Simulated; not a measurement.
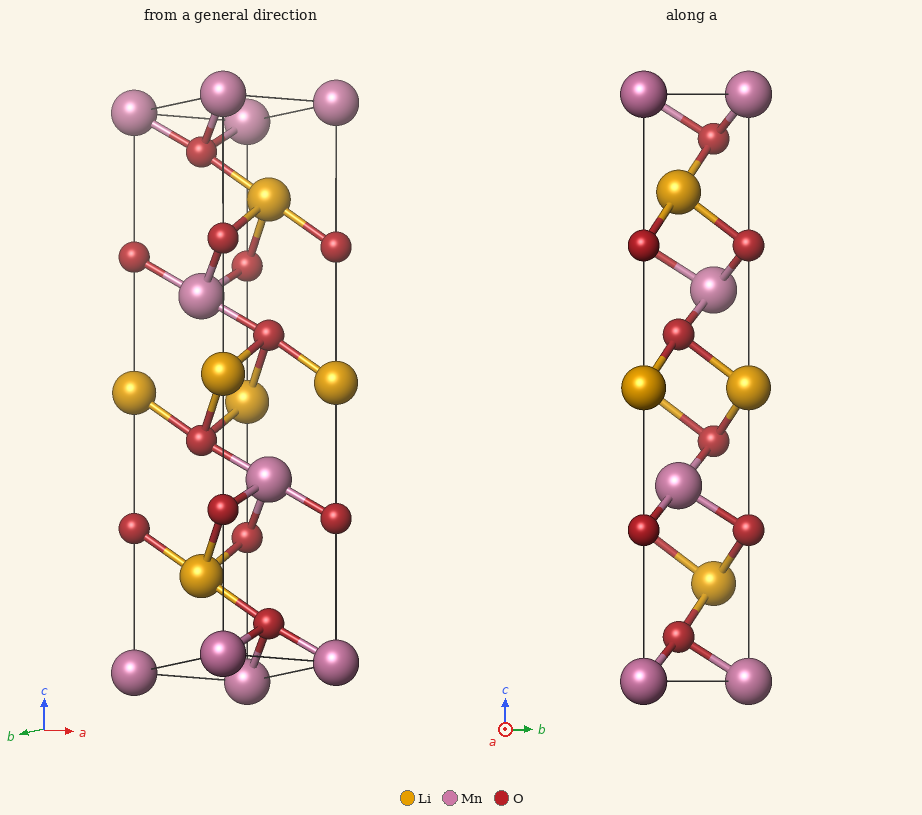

The image is a ball-and-stick drawing of a crystal, viewed from a general direction and along the a axis. One conventional unit cell is framed, with atoms on its boundary repeated.

Q: What is the formula unit?

A: LiMnO$_{2}$. The cell holds 3 Li, 3 Mn, 6 O, counting shared atoms by their share.

Q: Give the crystal system and centring.

A: Rhombohedral (trigonal R) lattice; the crystal system is trigonal.

Q: Determine the space group.

A: R-3m (No. 166), with Li on 3b, Mn on 3a and O on 6c.

Q: What structure family is shown?

A: Α-NaFeO₂ type.

Q: How do the bonded atoms link up through the crystal?

A: With all bonds counted the structure is a three-dimensional framework. Leaving out the bonds to Li, what remains is MnO2 layers parallel to (001).

The structure was taken from a structure listed in the Materials Project. Earlier steps of the study may have refined or changed the cell and positions. A calculation with the program used it as input.

Run time: the PBE single point behind this (4 atoms in its input) needed 39 s on one thread of Intel Xeon 6975P-C (Granite Rapids), with a peak memory of 0.91 GiB. The host was shared with other jobs. The program was a development build.
